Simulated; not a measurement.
# Band-structure calculation of TiZn$_{3}$

System: TiZn$_{3}$ (P4/mmm, 4 atoms in the cell).
Method: DFT, LDA, all-electron LAPW, scalar-relativistic, no spin polarisation.

The structure derives from an entry of the Crystallography Open Database. It belongs to a series of runs on one base structure; here: equal xx and yy strain of +1 %. Figures and captions count atoms from 1; the log counts them from 0 in places.

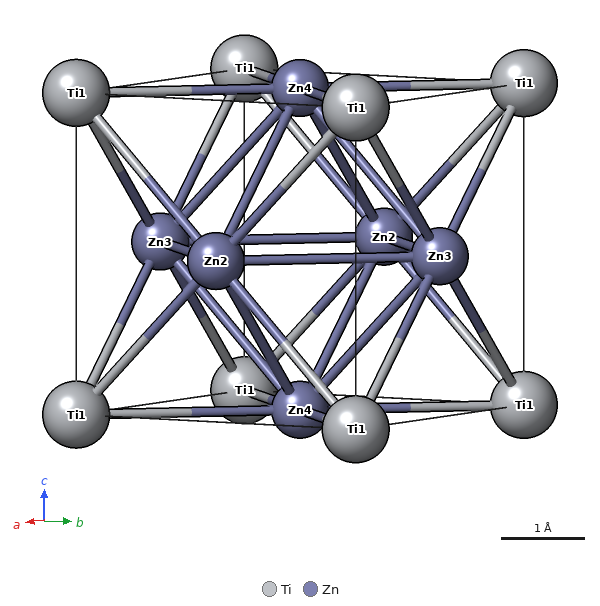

*The input geometry (ball-and-stick view of the cell of the calculation, seen at an oblique angle; atoms are numbered from 1 in the order of the input). An atom can appear more than once, as a periodic image.*

**Summary**

| quantity | value |
| --- | --- |
| outcome | converged |
| space group (tolerance 0.01 Å) | P4/mmm (123) |
| electrons in bands | 72 |
| free energy | −169585.8101 eV |
| Fermi energy | 13.221 eV |
| pressure | −11.37 GPa |
| electronic character | metal |
| largest force (length of the vector) | under 0.001 eV/Å |
| hardware | 1 thread of Arm Neoverse V2, 24 GiB of memory available, shared host |
| wall time | 55 s |
| peak memory | 0.63 GiB |

The cell is under a tension of 11.4 GPa at this level, so it is not at its volume of zero pressure.

**The input**
```yaml
crystal:
  lattice:
    - [3.971522, 0.0, 0.0]
    - [0.0, 3.971522, 0.0]
    - [0.0, 0.0, 3.9322]
  atoms:
    - { symbol: Ti, position: [0.0, 0.0, 0.0] }
    - { symbol: Zn, position: [0.0, 0.5, 0.5] }
    - { symbol: Zn, position: [0.5, 0.0, 0.5] }
    - { symbol: Zn, position: [0.5, 0.5, 0.0] }
kpoints:
  mp_grid: { grid: [9, 9, 9] }
  band_path:
    path:
      - [0.0, 0.0, 0.0]
      - [0.0, 0.5, 0.0]
      - [0.5, 0.5, 0.0]
      - [0.0, 0.0, 0.0]
      - [0.0, 0.0, 0.5]
      - [0.0, 0.5, 0.5]
      - [0.5, 0.5, 0.5]
      - [0.0, 0.0, 0.5]
      - [0.0, 0.5, 0.0]
    npoints: 5
scf:
  occupations: { method: fermi_dirac, width: 0.05 }
hamiltonian:
  xc: lda
  pseudopotentials: { kind: all_electron, lapw: { basis_error: 0.001 } }
output:
  forces: true
  stress: true
  eigenvalues: true
```

Launch command:
```bash
dft run input.yaml --threads 1 --pin off --max-ram 4096MiB --backend cpu --events-out ev --progress --plain --runs-dir out
```

**Output**
```
LAPW: plane waves up to 7.885 Å⁻¹, error target 1.0e-3 eV per atom; small_component_spin mean_spin; Ti in spheres of 1.398 Å, 12 of its electrons in bands, Dirac shells []; Zn in spheres of 1.397 Å, 20 of its electrons in bands, Dirac shells [] (how accurate: hamiltonian.pseudopotentials.lapw.basis_error, Limitations)
Engine: dft, aarch64-unknown-linux-gnu
Pseudopotentials: kind: all_electron
Pseudopotential: Ti, LAPW, valence charge 12, lapw/all_electron/scalar/gaussian/Ti, Koelling and Harmon's equation, gaussian nucleus
Pseudopotential: Zn, LAPW, valence charge 20, lapw/all_electron/scalar/gaussian/Zn, Koelling and Harmon's equation, gaussian nucleus
Functional definition: SPW92
  exchange = slater_x
  correlation = pw_c
Crystal: 4 atoms, lattice volume = 62.023 Å³
Basis set: ecut = 236.8786544873166 eV, 485 PW (Γ), exchange–correlation at level 2
Bands: 44, of which v1, the nominal top of the filled ones, is band 36 counted from 1 (35 counted from 0)
Symmetry: 16 space group operations
Space group: P4/mmm (ITA 123), of the structure as read, at distance tolerance 4.0e-5 Å
k-points: 75 of 729
Non-local potential: Ti, projectors of the file, none
Non-local potential: Zn, projectors of the file, none
Initial density: superposition of atomic densities (chi_scale 0.1, normalization cell, long waves kept (reshape's long-wave potential 0.00 eV rms))
Initial wavefunctions: plane waves of lowest kinetic energy (no species holds an atomic orbital)
Functional: x = slater, c = lda
iter 1 solved again at ethr=1.89e-3 eV; its pass at ethr=1.00e-1 eV (dr2=1.36e0 eV) is discarded
SCF iter   1: F=—  HF=-169586.870654 eV  |F-HF|=—  |Δ(HF+E_count)|=         —  Δρ=2.84e-2  dr2=1.36e0  ethr=1.89e-3  ⟨swp⟩=2.0  Hψ=21225  notcnv=0
preconditioner: auto → Kerker (q_TF=auto, 2.797 Å⁻¹)  [metal: Δε(μ)=0.009 eV  Ē_g=8.330 eV  σ=0.050 eV  W_gap=0.04  n_scr=26 (ndim 8)  ℏωp=29.8 eV  f_vac=0.000  D(μ)=3.62/eV (n_scr^D=32)]
SCF iter   2: F=—  HF=-169586.700077 eV  |F-HF|=—  |Δ(HF+E_count)|=   1.71e-1  Δρ=1.88e-2  dr2=3.27e-1  ethr=1.89e-3  ⟨swp⟩=2.3  Hψ=10229  notcnv=0  defer=1
SCF iter   3: F=—  HF=-169585.913558 eV  |F-HF|=—  |Δ(HF+E_count)|=   7.87e-1  Δρ=1.29e-2  dr2=3.12e-1  ethr=4.54e-4  ⟨swp⟩=2.1  Hψ=10212  notcnv=0
SCF iter   4: F=—  HF=-169585.855347 eV  |F-HF|=—  |Δ(HF+E_count)|=         —  Δρ=7.12e-3  dr2=6.22e-2  ethr=4.33e-4  ⟨swp⟩=2.0  Hψ=10193  notcnv=0
the basis was enlarged: its passes take 95.5 KiB over the memory plan, 1 of 1 planned eigensolver slots
SCF iter   5: F=—  HF=-169585.820075 eV  |F-HF|=—  |Δ(HF+E_count)|=   3.53e-2  Δρ=4.44e-3  dr2=3.57e-2  ethr=8.64e-5  ⟨swp⟩=2.0  Hψ=9693  notcnv=0
iter 6 solved again at ethr=2.34e-6 eV; its pass at ethr=4.96e-5 eV (dr2=1.69e-3 eV) is discarded
SCF iter   6: F=—  HF=-169585.812696 eV  |F-HF|=—  |Δ(HF+E_count)|=   7.38e-3  Δρ=1.36e-3  dr2=1.69e-3  ethr=2.34e-6  ⟨swp⟩=2.0  Hψ=16707  notcnv=0
SCF iter   7: F=—  HF=-169585.810185 eV  |F-HF|=—  |Δ(HF+E_count)|=   2.51e-3  Δρ=4.46e-4  dr2=2.96e-4  ethr=2.34e-6  ⟨swp⟩=2.1  Hψ=9643  notcnv=0
SCF iter   8: F=—  HF=-169585.810120 eV  |F-HF|=—  |Δ(HF+E_count)|=   6.44e-5  Δρ=1.11e-4  dr2=1.30e-5  ethr=4.11e-7  ⟨swp⟩=2.0  Hψ=9633  notcnv=0
SCF iter   9: F=—  HF=-169585.810083 eV  |F-HF|=—  |Δ(HF+E_count)|=   3.73e-5  Δρ=7.86e-5  dr2=5.67e-6  ethr=1.80e-8  ⟨swp⟩=2.1  Hψ=9639  notcnv=0
SCF iter  10: F=—  HF=-169585.810083 eV  |F-HF|=—  |Δ(HF+E_count)|=   4.03e-7  Δρ=2.58e-5  dr2=7.30e-7  ethr=7.88e-9  ⟨swp⟩=2.0  Hψ=9633  notcnv=0
SCF iter  11: F=-169585.810083 eV  HF=-169585.810083 eV  |F-HF|=5.89e-8  |Δ(HF+E_count)|=   3.61e-8  Δρ=7.41e-6  dr2=5.99e-8  ethr=1.01e-9  ⟨swp⟩=2.0  Hψ=9633  notcnv=0
SCF 1 converged in 11 iterations: F = -169585.810083 eV  dr2 = 5.99e-8
```

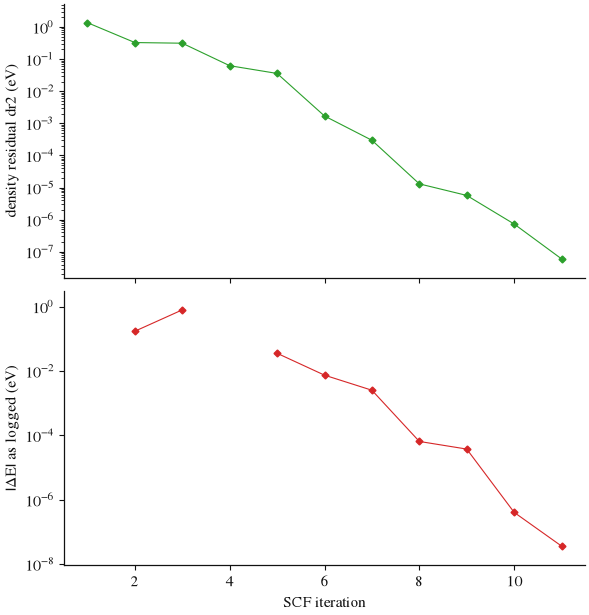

*Convergence of the self-consistent field: density residual dr2 and size of the energy change against the SCF iteration.*

The residual falls at every step.

```
NSCF: frozen V_eff on 41 k-points
SCF converged after 11 iterations
Free energy (F): -169585.810083 eV
Harris-Foulkes:  -169585.810083 eV  (|F-HF|=5.89e-8)
Internal energy: -169585.781448 eV  (E = F + TS)
E sigma→0 (E₀):  -169585.795765 eV
Entropy (-TS):   -0.028635 eV (-7.159 meV/atom)
Fermi energy:    13.220574 eV
--- Per-component energies (eV) ---
  E_band       = -1774.181523
  E_kinetic    = 172418.827208
  E_xc         = -6725.053619
  E_electrostatic = -335279.555037  (all electrons and nuclei)
  E_smearing   = -0.028635  (= −TS)
  E_closure    = 0.000000  (closes the sum)
  E_atoms      = -169572.011838  (free atoms, spherical and without spin; not in F)
  Σ components = -169585.810083   (vs F -169585.810083, Δ=0.00e0)
  Basis errors (estimates in eV, not in F): energy 1.8e-4 per atom: plane waves 1.7e-4 (8.7e-5 summed), levels above the bands 4.9e-65, relativity 1.4e-9, radial functions 1.3e-5, core shells 6.9e-8; eigenvalues (radial functions only) 1.7e-6; not estimated: angular momenta, meshes, grids; target (lapw.basis_error) 1.0e-3; muffin-tin radii Ti 1.398 Å, Zn 1.397 Å
--- Forces (eV/Å), atoms counted from 1 ---
  atom   1  Ti    -0.00000000     0.00000000     0.00000000
  atom   2  Zn     0.00000000     0.00000000     0.00000000
  atom   3  Zn     0.00000000    -0.00000000    -0.00000000
  atom   4  Zn     0.00000000    -0.00000000    -0.00000000
  max |Σ_I F_I| component: 2.07e-30 eV/Å
--- Stress (GPa, compression-positive) ---
      -11.420212       0.000000       0.000000
        0.000000     -11.420212       0.000000
        0.000000       0.000000     -11.270301
  P = ⅓ Tr σ = -11.3702 GPa (-113.702 kbar)
--- Band table (eV; the first three rows and the last of 75) ---
  k-point 0: bands = ["-111.7573", "-111.7521", "-111.7510", "-66.3882", "-66.3814", "-66.3814", "-66.3683", "-66.3683", "-66.3670", "-66.3661", "-66.3630", "-66.3630", "-43.0114", "-19.5796", "-19.5796", "-19.5732", "4.1675", "5.6559", "5.7911", "5.7911", "5.7985", "5.8476", "5.8592", "6.4287", "6.4287", "6.4402", "6.6822", "6.6921", "6.8791", "6.9409", "6.9482", "6.9482", "12.4161", "12.4959", "13.4524", "13.4524", "13.6120", "14.6455", "14.6664", "14.6664", "18.2409", "18.2771", "18.7314", "21.5810"]
  k-point 1: bands = ["-111.7572", "-111.7521", "-111.7510", "-66.3879", "-66.3811", "-66.3811", "-66.3685", "-66.3685", "-66.3670", "-66.3664", "-66.3630", "-66.3630", "-43.0113", "-19.5795", "-19.5795", "-19.5755", "4.2933", "5.6847", "5.8118", "5.8147", "5.8147", "5.8751", "5.8827", "6.4281", "6.4323", "6.4323", "6.6738", "6.6834", "6.8622", "6.9025", "6.9025", "6.9410", "11.7251", "12.4548", "13.3489", "13.3489", "13.8708", "14.6444", "14.8750", "14.8750", "18.0226", "18.3828", "19.4358", "21.4837"]
  k-point 2: bands = ["-111.7572", "-111.7521", "-111.7510", "-66.3873", "-66.3805", "-66.3805", "-66.3691", "-66.3691", "-66.3670", "-66.3670", "-66.3630", "-66.3630", "-43.0111", "-19.5813", "-19.5793", "-19.5793", "4.6591", "5.7656", "5.8483", "5.8844", "5.8844", "5.9193", "5.9792", "6.3949", "6.4390", "6.4390", "6.6254", "6.6851", "6.7809", "6.7809", "6.8140", "6.9410", "10.3377", "12.5647", "13.1404", "13.1404", "14.2020", "14.6417", "15.4117", "15.4117", "17.4657", "18.4493", "20.8599", "20.8599"]
  k-point 74: bands = ["-111.7571", "-111.7516", "-111.7516", "-66.3923", "-66.3764", "-66.3749", "-66.3749", "-66.3725", "-66.3697", "-66.3634", "-66.3634", "-66.3594", "-43.0093", "-19.5921", "-19.5920", "-19.5875", "5.7205", "5.7475", "5.7498", "5.7897", "6.2173", "6.2318", "6.2500", "6.4310", "6.4609", "6.4646", "6.5303", "6.5421", "6.8483", "6.8520", "6.8842", "9.8026", "10.7185", "10.7480", "11.4555", "12.0244", "12.0402", "12.2535", "15.0162", "15.0423", "16.8953", "16.9392", "16.9554", "17.4755"]
```

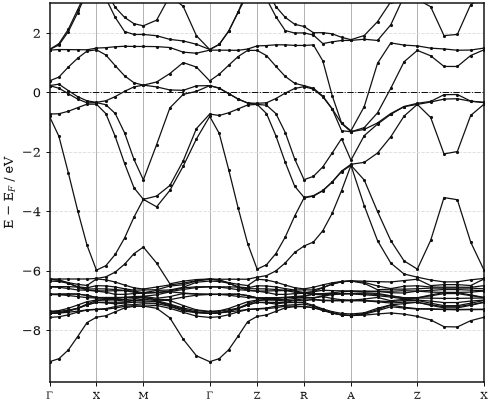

*Band structure along Γ–X–M–Γ–Z–R–A–Z–X, with energies from the Fermi level.*

Bands cross the Fermi level: a metal at this level of theory.
